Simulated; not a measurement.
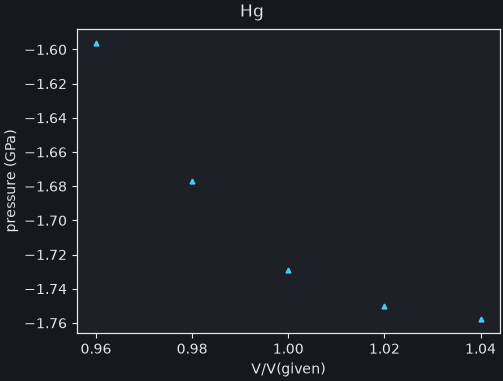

The plot gives the computed pressure against V/V(given) for Hg, space group C2/m (No. 12).

The given structure:
```
Hg
1.0
     2.12432   -2.67258    0.00000
     2.12432    2.67258    0.00000
    -2.11513    0.00000    2.89220
Hg
1
Cartesian
  0.0000 0.0000 0.0000
```

Calculation: periodic Kohn-Sham DFT of a crystal at fixed atoms, scaled to the stated factor times the given cell; pressure positive in compression. Level: r2SCAN, no spin-orbit coupling.

- method: frozen-core PAW
- relativity: scalar
- k mesh: 14×14×14
- occupations: Fermi–Dirac
- smearing width: 0.08 eV
- wave cutoff: 500 eV
- PAW set: soft_2

V(given) is 32.84 Å³/atom.

From this curve and the settings, what does the calculation give for the largest field gradient Vzz at the same points?

The largest field gradient Vzz falls from 3.178 1e21 V/m² at V/V(given) 0.96 to 2.687 1e21 V/m² at 1.04.

```csv
V/V(given),largest field gradient Vzz (1e21 V/m²)
0.96,3.178
0.98,3.045
1.00,2.916
1.02,2.796
1.04,2.687
```

Caveats: PAW files made with PBE; field gradient without spin-orbit coupling on heavy atoms; no gap: field gradients move with the k mesh; no spin-orbit coupling on heavy atoms; the volumes run don't bracket the minimum of the energy, so any equilibrium value is extrapolated; the atomic fractions, and in a volume scan the shape, are frozen while scaling, which makes layered, chain and framework solids too stiff.

Timing: 5 timed runs behind this took 66 to 94 s of wall time each (median 69 s), on one thread (processor not recorded). Launch command: `dft run input.yaml --threads 1 --pin off --max-ram 2048MiB --backend cpu --events-out ev --progress --plain --runs-dir out`. The program was a development build.
